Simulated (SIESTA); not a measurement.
**PtSeS: 7 runs along one coordinate**

System: PtSeS (P3m1, 3 atoms in the cell).
Method: Kohn-Sham DFT of a periodic cell, PBE, PseudoDojo 0.4 standard, converted to PSML, no spin polarisation (SIESTA 5.4.2).

The 7 runs differ only in the geometry, by an even scaling of the cell at fixed fractional positions. The structure derives from a Materials Project entry.

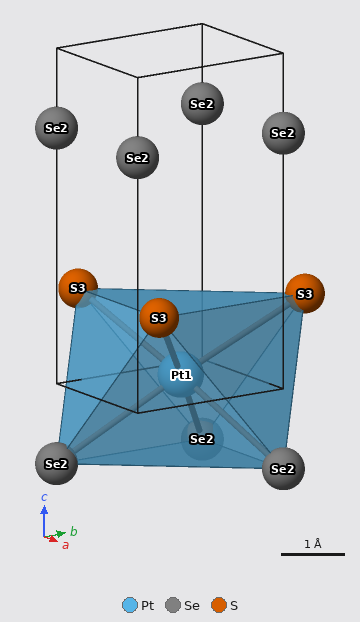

Figure 1. The structure of run 4 (polyhedral view of the cell of the calculation, seen slightly off an axis; polyhedra are completed across the faces of the cell; atoms are numbered from 1 in the order of the input). An atom can appear more than once, as a periodic image.

### Input of run 4
```
SystemName                      PtSeS
SystemLabel                     PtSeS
NumberOfSpecies                 3
NumberOfAtoms                   3
%block ChemicalSpeciesLabel
  1  78 Pt
  2  34 Se
  3  16 S
%endblock ChemicalSpeciesLabel

LatticeConstant                 1.0 Ang
%block LatticeVectors
     3.6824833998     0.0000000000     0.0000000000
    -1.8412416999     3.1891241733     0.0000000000
     0.0000000000     0.0000000000     5.4263800000
%endblock LatticeVectors
AtomicCoordinatesFormat         Fractional
%block AtomicCoordinatesAndAtomicSpecies
     0.3333333333     0.6666666667     0.0080690000  1  Pt
     0.0000000000     0.0000000000     0.7616700000  2  Se
     0.6666666667     0.3333333333     0.2302610000  3  S
%endblock AtomicCoordinatesAndAtomicSpecies

%block kgrid.MonkhorstPack
    8   0   0  0.0
    0   8   0  0.0
    0   0   5  0.0
%endblock kgrid.MonkhorstPack
XC.Functional                   GGA
XC.Authors                      PBE
PAO.BasisSize                   DZP
PAO.EnergyShift                 0.003 Ry
Mesh.Cutoff                     800 Ry
OccupationFunction              FD
ElectronicTemperature           0.05 eV
MaxSCFIterations                120
SCF.MustConverge                false
SCF.Mixer.Method                Pulay
SCF.Mixer.Weight                0.25
SCF.Mixer.History               8
SCF.DM.Tolerance                5.0e-05
SCF.H.Tolerance                 1.0e-03 eV
WriteForces                     true
Charge.Mulliken                 end
Charge.Hirshfeld                end
Charge.Voronoi                  end
SaveRho                         true
SaveElectrostaticPotential      true
%block PAO.Basis
  Pt 5
  n=5 0 2
    2.732 0.000
  n=6 0 2
    7.326 0.000
  n=5 1 2
    3.260 0.000
  n=6 1 1
    7.326
  n=5 2 2
    5.692 0.000
  Se 4
  n=4 0 2
    5.139 0.000
  n=4 1 2
    6.735 0.000
  n=3 2 2
    2.657 0.000
  n=4 2 1
    6.735
%endblock PAO.Basis
```

Command:
```bash
siesta < PtSeS.fdf > PtSeS.out 2>&1
```

Run 2 has the same physical settings and fractional positions; its lattice vectors (Å) are:
```
   3.632714    0.000000    0.000000
  -1.816357    3.146023    0.000000
   0.000000    0.000000    5.353042
```

### Results, with one run withheld

```csv
run,volume per atom (Å³),"free energy per atom, from the lowest run given (meV)",pressure (GPa),gap on the mesh (eV)
1,19.968,55.53,11.32,0.56
2,20.393,?,?,?
3,20.817,12.87,5.05,0.50
4,21.242,3.25,2.41,0.47
5,21.667,0.00,0.11,0.45
6,22.092,2.53,−1.99,0.43
7,22.517,10.37,−3.89,0.41
```

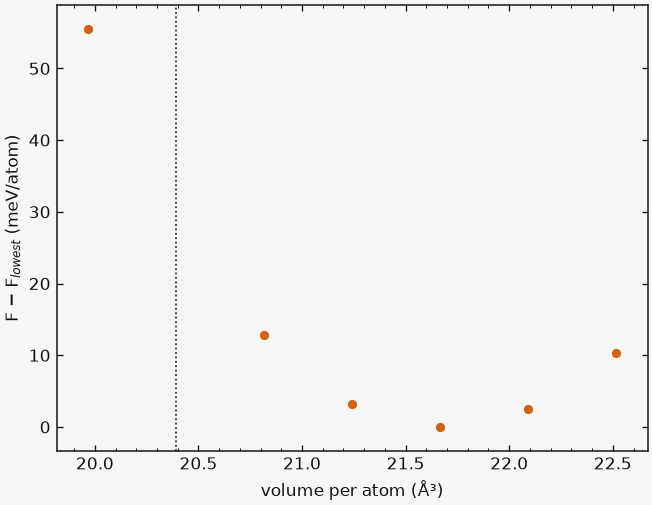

Figure 2. Free energy per atom of the runs given; the dotted line marks run 2.

Estimate the energy of run 2 from the others.

A cubic polynomial in V^(−2/3) (the Birch–Murnaghan form), fitted to the 6 runs given, misses them by at most 0.07 meV per atom. With x = V^(−2/3) − 0.12991 Å⁻², it reads F = 1.7022 + 2668 x + 1.0407e+06 x² + 4.802e+06 x³ (meV per atom). At run 2 it gives 30.03 meV per atom, and the run itself gives 30.05. The slope of the fit gives a pressure −dF/dV of 7.97 GPa there, and the run prints 7.98 GPa. The fit has its minimum at 21.680 Å³ per atom, where V d²F/dV² gives 111 GPa. Cell shape and fractional positions are held, so this is the stiffness under even scaling; the relaxed bulk modulus wasn't computed and can be far lower in a crystal of layers, chains or molecules like this one. The gap on the mesh goes, without turning, from 0.56 eV in run 1 to 0.41 eV in run 7; run 2 has 0.53 eV. These are gaps of this functional on this mesh, which can miss the band edges; they aren't the measured gap.

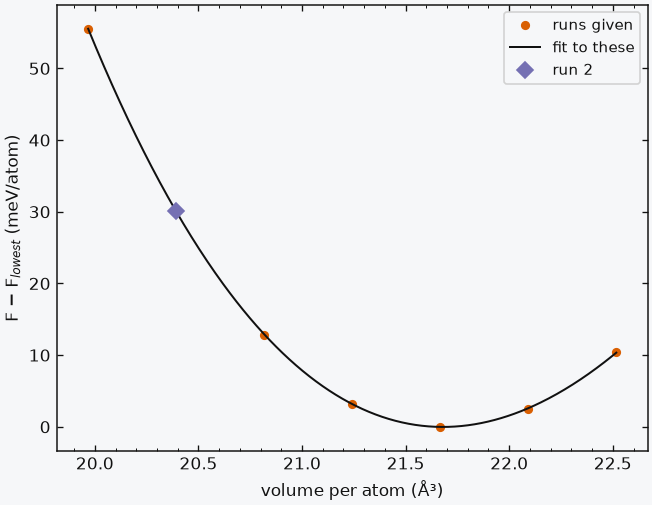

Figure 3. The fit and the withheld run.

### Some lines of the output (run 2)
```
[...]
outcell: Cell volume (Ang**3)        :     61.1778
stepf: Fermi-Dirac step function
siesta: Etot    =     -7140.269001
siesta: FreeEng =     -7140.269001
        iscf     Eharris(eV)        E_KS(eV)     FreeEng(eV)     dDmax    Ef(eV) dHmax(eV)
siesta: E_KS(eV) =            -7152.4182
siesta: E_KS - E_eggbox =     -7152.4182
siesta: Etot    =     -7152.418166
siesta: FreeEng =     -7152.418333
siesta:         Fermi =      -3.889198
siesta: Cell volume =         61.177773 Ang**3
    Orbital volume contribution        =           2.204112 eV
```

Notes: Points of doubt noted for this run: mulliken charges of long orbitals. Spin–orbit coupling is left out, which matters for Pt. With a small basis of atomic orbitals these values can differ much from converged plane-wave results.

Timing: 7 timed runs behind this (PBE single point; inputs of 3 atoms) needed 1.9 to 2.5 min of wall time each (median 2.1 min), on one thread of AMD EPYC 7571. Launch command of the longest: `siesta PtSeS.fdf > PtSeS.out 2>&1`. The hosts were shared, so the times are rough.
